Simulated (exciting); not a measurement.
# TiAu (Pm-3m) in exciting: reference runs

Reference runs on TiAu: the cell as given.

Program: exciting sodium. These are calculated values, not measurements. Logs are shortened: lines on timing, memory, paths and dates and some standing lists are left out, and cuts for length are marked.

## 1. The crystal as given

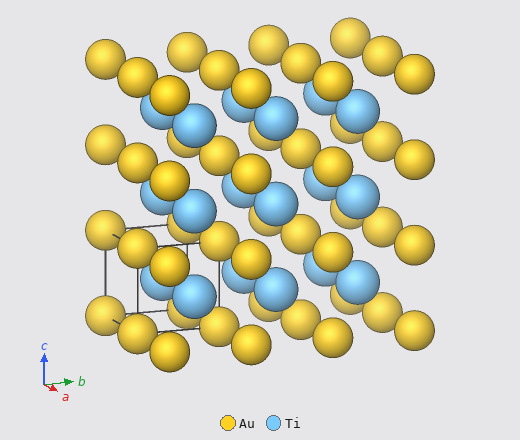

The structure, seen slightly off an axis (gold amber, titanium blue).

Measurements of this composition are mostly on another form, of space group No. 51.

## 2. Single point, PBEsol

input.xml

```xml
<input>
  <title>TiAu</title>
  <structure speciespath="./" tshift="false">
    <crystal scale="1">
      <basevect>6.149168809532 0.000000000000 0.000000000000</basevect>
      <basevect>0.000000000000 6.149168809532 0.000000000000</basevect>
      <basevect>0.000000000000 0.000000000000 6.149168809532</basevect>
    </crystal>
    <species speciesfile="Au.xml" rmt="2.3">
      <atom coord="0.000000000000 0.000000000000 0.000000000000"/>
    </species>
    <species speciesfile="Ti.xml" rmt="2">
      <atom coord="0.500000000000 0.500000000000 0.500000000000"/>
    </species>
  </structure>
  <groundstate do="fromscratch" ngridk="8 8 8" rgkmax="9" gmaxvr="14" lmaxapw="10" lmaxmat="10" lmaxvr="8" xctype="GGA_PBE_SOL" stype="Fermi Dirac" swidth="0.00183747" nempty="18" ValenceRelativity="iora*" epsengy="1e-05" epspot="1e-05" maxscl="60" tforce="true" outputlevel="normal"/>
</input>
```

Potentials or basis: all-electron LAPW+lo, shipped species files, valence relativity iora*.

Command:

```
$ OMP_NUM_THREADS=1 exciting_smp
```

INFO.OUT:

```text
================================================================================
EXCITING SODIUM started
[... 10 lines left out ...]

 Lattice vectors (cartesian) :
      6.1491688095      0.0000000000      0.0000000000
      0.0000000000      6.1491688095      0.0000000000
      0.0000000000      0.0000000000      6.1491688095

 Reciprocal lattice vectors (cartesian) :
      1.0217942460      0.0000000000      0.0000000000
      0.0000000000      1.0217942460      0.0000000000
      0.0000000000      0.0000000000      1.0217942460

 Unit cell volume                           :     232.5140746417
 Brillouin zone volume                      :       1.0668180575

 Species :    1 (Au)
     parameters loaded from                 :    Au.xml
     name                                   :    gold
     nuclear charge                         :     -79.00000000
     electronic charge                      :      79.00000000
     atomic mass                            :  359048.05590000
     muffin-tin radius                      :       2.30000000
     # of radial points in muffin-tin       :     450

     atomic positions (lattice) :
       1 :   0.00000000  0.00000000  0.00000000

 Species :    2 (Ti)
     parameters loaded from                 :    Ti.xml
     name                                   :    titanium
     nuclear charge                         :     -22.00000000
     electronic charge                      :      22.00000000
     atomic mass                            :   87256.20311000
     muffin-tin radius                      :       2.00000000
     # of radial points in muffin-tin       :     350

     atomic positions (lattice) :
       1 :   0.50000000  0.50000000  0.50000000

 Total number of atoms per unit cell        :       2

 Spin treatment                             :    spin-unpolarised

 Number of Bravais lattice symmetries       :      48
 Number of crystal symmetries               :      48

 k-point grid                               :       8    8    8
 Total number of k-points                   :      35
 k-point set is reduced with crystal symmetries

 R^MT_min * |G+k|_max (rgkmax)              :       9.00000000
 Species with R^MT_min                      :       2 (Ti)
 Maximum |G+k| for APW functions            :       4.50000000
 Maximum |G| for potential and density      :      14.00000000

 G-vector grid sizes                        :      30    30    30
 Total number of G-vectors                  :   10827

 Maximum angular momentum used for
     APW functions                          :      10
     computing H and O matrix elements      :      10
     potential and density                  :       8
     inner part of muffin-tin               :       2

 Total nuclear charge                       :    -101.00000000
 Total electronic charge                    :     101.00000000
 Total core charge                          :      58.00000000
 Total valence charge                       :      43.00000000

 Number of empty states                     :      18
 Total number of valence states             :      40

 Maximum Hamiltonian size                   :     407
 Maximum number of plane-waves              :     368
 Total number of local-orbitals             :      39

 Exchange-correlation type                  :      22
     PBEsol, Phys. Rev. Lett. 100, 136406 (2008)
     Generalised gradient approximation (GGA)

 Smearing scheme                            :    Fermi-Dirac
 Smearing width                             :       0.00183747

[... 17 lines left out ...]
+ SCF iteration number :    1                                                  +
++++++++++++++++++++++++++++++++++++++++++++++++++++++++++++++++++++++++++++++++
 Total energy                               :    -19855.05538629
 _______________________________________________________________
 Fermi energy                               :         0.40821456
 Kinetic energy                             :     22768.41388623
 Coulomb energy                             :    -42222.75517836
 Exchange energy                            :      -394.17929845
 Correlation energy                         :        -6.53479570

 DOS at Fermi energy (states/Ha/cell)       :       111.68030634

 Electron charges :
     core                                   :        58.00000000
     core leakage                           :         0.00156553
     valence                                :        43.00000000
     interstitial                           :         5.24224212
     charge in muffin-tin spheres :
                  atom     1    Au          :        76.13222220
                  atom     2    Ti          :        19.62553568
     total charge in muffin-tins            :        95.75775788
     total charge                           :       101.00000000

++++++++++++++++++++++++++++++++++++++++++++++++++++++++++++++++++++++++++++++++
+ SCF iteration number :    2                                                  +
++++++++++++++++++++++++++++++++++++++++++++++++++++++++++++++++++++++++++++++++
 Total energy                               :    -19897.29020409
 _______________________________________________________________
 Fermi energy                               :         0.41195284
 Kinetic energy                             :     22738.71068019
 Coulomb energy                             :    -42234.70167282
 Exchange energy                            :      -394.75730020
 Correlation energy                         :        -6.54191126

 DOS at Fermi energy (states/Ha/cell)       :        92.64145458

 Electron charges :
     core                                   :        58.00000000
     core leakage                           :         0.00143720
     valence                                :        43.00000000
     interstitial                           :         4.90506761
     charge in muffin-tin spheres :
                  atom     1    Au          :        76.91280475
                  atom     2    Ti          :        19.18212764
     total charge in muffin-tins            :        96.09493239
     total charge                           :       101.00000000
[... 528 lines left out ...]
++++++++++++++++++++++++++++++++++++++++++++++++++++++++++++++++++++++++++++++++
+ SCF iteration number :   21                                                  +
++++++++++++++++++++++++++++++++++++++++++++++++++++++++++++++++++++++++++++++++
 Total energy                               :    -19895.55277093
 _______________________________________________________________
 Fermi energy                               :         0.40206451
 Kinetic energy                             :     22740.28519873
 Coulomb energy                             :    -42234.43767586
 Exchange energy                            :      -394.85906054
 Correlation energy                         :        -6.54123327

 DOS at Fermi energy (states/Ha/cell)       :       113.33920974

 Electron charges :
     core                                   :        58.00000000
     core leakage                           :         0.00142537
     valence                                :        43.00000000
     interstitial                           :         4.74899326
     charge in muffin-tin spheres :
                  atom     1    Au          :        76.81574839
                  atom     2    Ti          :        19.43525835
     total charge in muffin-tins            :        96.25100674
     total charge                           :       101.00000000

 RMS change in effective potential (target) :  0.270832E-07  ( 0.100000E-04)
 Absolute change in total energy   (target) :  0.217695E-05  ( 0.100000E-04)
 Charge distance                   (target) :  0.709426E-09  ( 0.100000E-04)
 Abs. change in max-nonIBS-force   (target) :   0.00000      ( 0.500000E-04)

++++++++++++++++++++++++++++++++++++++++++++++++++++++++++++++++++++++++++++++++
| Convergency criteria checked for the last 2 iterations                       +
| Convergence targets achieved. Performing final SCF iteration                 +
++++++++++++++++++++++++++++++++++++++++++++++++++++++++++++++++++++++++++++++++
 Total energy                               :    -19895.55277530
 _______________________________________________________________
 Fermi energy                               :         0.40206451
 Kinetic energy                             :     22740.28519697
 Coulomb energy                             :    -42234.43767839
 Exchange energy                            :      -394.85906062
 Correlation energy                         :        -6.54123327

 DOS at Fermi energy (states/Ha/cell)       :       113.33919391

 Electron charges :
     core                                   :        58.00000000
     core leakage                           :         0.00142537
     valence                                :        43.00000000
     interstitial                           :         4.74899329
     charge in muffin-tin spheres :
                  atom     1    Au          :        76.81574843
                  atom     2    Ti          :        19.43525828
     total charge in muffin-tins            :        96.25100671
     total charge                           :       101.00000000

++++++++++++++++++++++++++++++++++++++++++++++++++++++++++++++++++++++++++++++++
+ Self-consistent loop stopped                                                 +
++++++++++++++++++++++++++++++++++++++++++++++++++++++++++++++++++++++++++++++++
 STATE.OUT is written

--------------------------------------------------------------------------------
- Writing atomic positions and forces                                          -
--------------------------------------------------------------------------------

 Atomic positions (lattice) :
 atom     1  Au  :     0.00000000    0.00000000    0.00000000
 atom     2  Ti  :     0.50000000    0.50000000    0.50000000

 Total atomic forces including IBS (cartesian) :
 atom     1  Au  :     0.00000000   -0.00000000   -0.00000000
 atom     2  Ti  :    -0.00000000    0.00000000    0.00000000

 Atomic force components including IBS (cartesian) :
 atom     1  Au  :     0.00000000   -0.00000000   -0.00000000   HF force
                 :    -0.00000000    0.00000000   -0.00000000   core correction
                 :    -0.00000000    0.00000000    0.00000000   IBS correction
 atom     2  Ti  :    -0.00000000    0.00000000    0.00000000   HF force
                 :     0.00000000    0.00000000    0.00000000   core correction
                 :     0.00000000   -0.00000000   -0.00000000   IBS correction

********************************************************************************
[... 7 lines left out ...]
| EXCITING SODIUM stopped                                                      =
================================================================================
```

Wall time 3 min (1 thread of Arm Neoverse V2, shared host); peak memory 0.13 GiB.

What came out:

```
Free energy                                       : -541385.6045 eV
Band gap on the k mesh                            : none (metal or under the smearing width)
All electrons inside the program's atomic spheres : Au 76.82; Ti 19.44 (radii Au 2.3, Ti 2.0 bohr)
```

Levels at points of the mesh, in eV from the Fermi level:
| k point | band 19 | band 20 | band 21 | band 22 | band 23 | band 24 | band 25 | band 26 |
| --- | --- | --- | --- | --- | --- | --- | --- | --- |
| (0.00, 0.00, 0.00) | -4.38 | -4.38 | 0.25 | 0.25 | 1.93 | 1.93 | 1.93 | 6.65 |
| (0.50, 0.00, 0.00) | -4.09 | -3.92 | -2.44 | -0.81 | 0.22 | 0.22 | 1.40 | 2.56 |
| (0.50, 0.50, 0.00) | -3.35 | -2.10 | -0.36 | -0.36 | 0.68 | 1.91 | 1.91 | 2.12 |
| (0.50, 0.50, 0.50) | -3.31 | -1.94 | -1.94 | -1.94 | 2.18 | 2.18 | 2.27 | 7.51 |

Caveat: the log's total energy holds no entropy term; the free energy is that total less TS from the occupations; the basis of Au and Ba changes in steps between geometries, so energy differences can be off by several meV.
